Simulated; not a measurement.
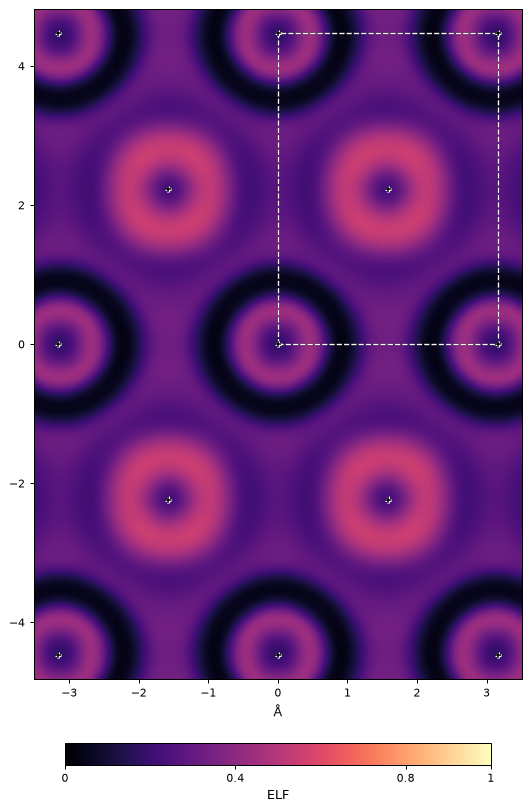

The ELF on a plane through atoms (crosses mark nuclei in the plane).

These are results of an electronic-structure code, DFT PBEsol, scalar-relativistic, plane waves, PAW, not measurements.

Candidates:
A. Hg$_{4}$Pt, a = 6.35 Å, b = 6.35 Å, c = 6.35 Å, α = 90.00°, β = 90.00°, γ = 90.00°. Space group Im-3m; changed on purpose from its base cell (volume × 1.06); computed pressure about −4 GPa in this cell.
B. MgPd, a = 3.16 Å, b = 3.16 Å, c = 3.16 Å, α = 90.00°, β = 90.00°, γ = 90.00°. Space group Pm-3m.
C. KCoF$_{3}$, a = 3.99 Å, b = 3.99 Å, c = 3.99 Å, α = 90.00°, β = 90.00°, γ = 90.00°. Space group Pm-3m; changed on purpose from its base cell (volume × 0.97); computed pressure about 3 GPa in this cell; spin-polarised.

Q: Which candidate gave the map?

A: Candidate B: MgPd on the (101) plane of the conventional cell, which holds Mg and Pd. Mg–Pd (2.74 Å): the ELF is about 0.30 at the midpoint (no shared electron pair shows on this line).

Cost: 3 timed runs behind this (PBEsol single point; inputs of 2 to 5 atoms) needed 6.7 to 30 s of wall time each, on one thread of Arm Neoverse V1 or Arm Neoverse V2. The hosts were shared with other jobs. The program was a development build.
